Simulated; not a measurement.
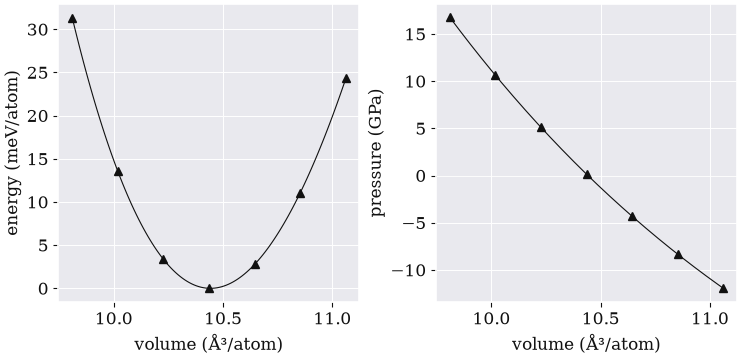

The picture above shows the energy and pressure against volume for TiO₂, space group P4_2/mnm (No. 136).

Starting cell:
```yaml
crystal:
  lattice:
    - [4.59984, 0.00000, 0.00000]
    - [0.00000, 4.59984, 0.00000]
    - [0.00000, 0.00000, 2.95921]
  atoms:
    - { symbol: Ti, position: [0.00000, 0.00000, 0.50000] }
    - { symbol: Ti, position: [0.50000, 0.50000, 0.00000] }
    - { symbol: O, position: [0.30432, 0.30432, 0.50000] }
    - { symbol: O, position: [0.19568, 0.80432, 0.00000] }
    - { symbol: O, position: [0.80432, 0.19568, 0.00000] }
    - { symbol: O, position: [0.69568, 0.69568, 0.50000] }
```

Calculation: plane-wave DFT, no spin polarisation; energies at scaled volumes of the given cell, shape and fractions fixed, counted from the fit's minimum, third-order Birch-Murnaghan fit. Level: revPBE with D3(BJ).

```tsv
setting	value
k mesh	6×6×9
occupations	Fermi–Dirac
smearing width	0.05 eV
potentials	built-in PAW
wave cutoff	420 eV
density cutoff	1680 eV
```

Question: What equilibrium volume and bulk modulus follow from the curve?

Answer: A third-order Birch–Murnaghan fit gives V0 = 10.44 Å³/atom, B0 = 235 GPa and B′ = 4.4.

Question: How does the pressure vary with volume?

Answer: It falls from 16.77 GPa at volume 9.81 Å³/atom to −11.95 GPa at 11.06 Å³/atom, and changes sign near 10.44 Å³/atom.

Note: the functional was run on potentials made for another functional; the atomic fractions, and in a volume scan the shape, are frozen while scaling, which makes layered, chain and framework solids too stiff.

The computed values:

```
volume (Å³/atom)  energy (meV/atom)  pressure (GPa)
            9.81              31.34           16.77
           10.02              13.57           10.63
           10.23               3.34            5.11
           10.44               0.00            0.14
           10.64               2.78           -4.32
           10.85              11.08           -8.34
           11.06              24.31          -11.95
```

Cost: the revPBE+D3(BJ) equation of state behind this (6 atoms in its input) needed 8.2 s on 2 threads of AMD EPYC 9R45 (Zen 5). The host was shared, so the time is rough. The program was a development build.
